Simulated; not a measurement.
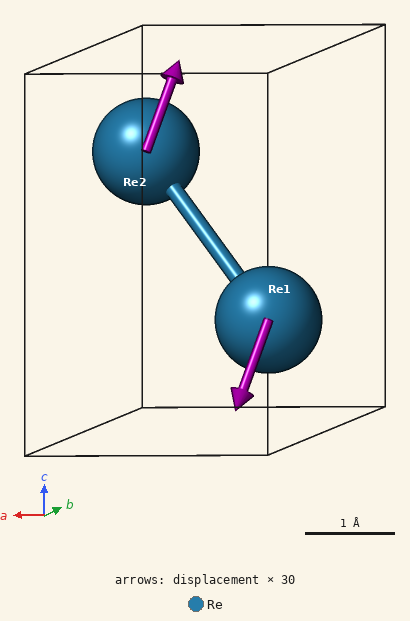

A relaxation of crystalline Re (set up in P-1). The starting structure is drawn; purple arrows show the displacements (the part carried along by the change of the cell is left out), 30 times their true length.

A ball-and-stick model of the cell of the calculation, seen from a free direction.

Case: atoms shaken by about 0.1 Å, then relaxed with the cell.

Method: DFT, LDA, PAW with the program's default frozen-core files, scalar-relativistic. Settings: plane-wave cutoff 420 eV; k-point mesh 9 × 9 × 5; occupations fermi dirac; smearing width 0.05 eV; no spin polarisation; cell and atoms relaxed; force threshold 0.01 eV/Å; at most 80 steps.

Describe the change and its energy.

Answer. The largest moves relative to the cell, 0.038 Å, are those of Re1 and Re2. Re1 goes along [1 0 −2]. The drawn cell changes as follows: a = b 2.761 → 2.741 Å (−0.7 %), c 4.458 → 4.406 Å (−1.2 %); the volume changes by −2.6 %. Near-neighbour distances that change, for instance: Re1–Re2 2.812 → 2.713 Å, Re1–Re2 (another image) 2.787 → 2.713 Å, Re1–Re2 (another image) 2.668 → 2.713 Å, Re1–Re1 2.761 → 2.741 Å. The space group (tolerance 0.01 Å) goes from P-1 (No. 2) to P6_3/mmc (No. 194). After 3 accepted moves (5 points after the start) the energy has fallen by 36.5 meV per cell of the calculation. Largest force component: 0.29 eV/Å at the start, under 0.0001 eV/Å at the end. Pressure: −9.15 GPa at the start and −0.01 GPa at the end. The line search rejected the trial step at point 1 of the run, counted from 0. At 1 point the geometry stayed and the basis and grid were re-selected for the new cell (energy shift of 0.5 meV per cell of the calculation at most each time).

Time and hardware: the run behind this (2 atoms in its input) took 37 s on one thread of Arm Neoverse V1, with a peak memory of 0.41 GiB. Launch command: `dft run input.yaml --threads 1 --pin off --max-ram 2048MiB --backend cpu --events-out ev --progress --plain --runs-dir out`. The host was shared with other jobs. The program was a development build.
